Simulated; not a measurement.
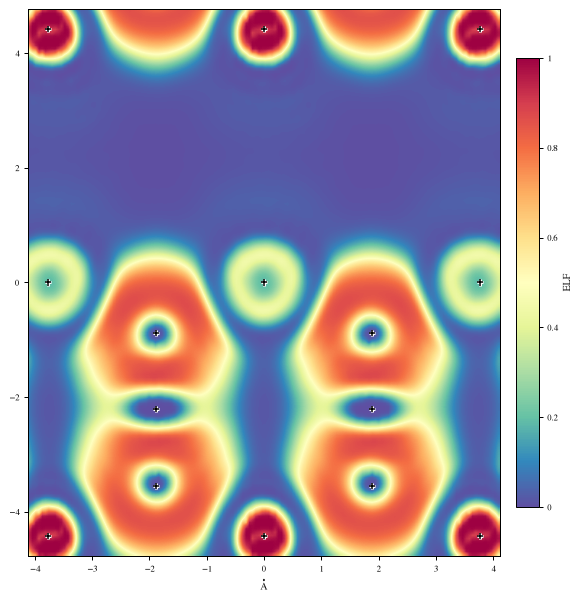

The electron localisation function on a plane through atoms (crosses mark nuclei in the plane).

Method: DFT, PBE, plane waves, PAW.

Candidates:
A. LiMgBN2, a = 3.77 Å, b = 3.77 Å, c = 8.86 Å, α = 90.00°, β = 90.00°, γ = 90.00°. Space group I-4m2; a structure from a database of computed crystals, not necessarily the ambient phase; started from the database structure prototype, which need not be the ambient phase; computed pressure about 2 GPa in this cell.
B. SnO, a = 5.42 Å, b = 5.42 Å, c = 5.42 Å, α = 90.00°, β = 90.00°, γ = 90.00°. Space group F-43m; started from the zincblende prototype, which need not be the ambient phase; computed pressure about 2 GPa in this cell.

Question: Which candidate gave the map?

Answer: Candidate A: LiMgBN2 on the (010) plane of the conventional cell, which holds Li, Mg, B and N. B–N (1.34 Å): the ELF peaks at about 0.90 between the atoms. Li–N (2.08 Å): the ELF peaks at about 0.85 in the valence shell of N, 0.7 Å from its nucleus, and falls to about 0.05 next to Li; a largely ionic contact.

Wall-clock times: PBE single point (5 atoms), 1.9 s on 4 threads of Intel Xeon Platinum 8488C (Sapphire Rapids); PBE band structure (2 atoms), 3.5 s on 2 threads of Arm Neoverse N1. This isn't a like-for-like benchmark. The hosts were shared, so the times are rough. The program was a development build.
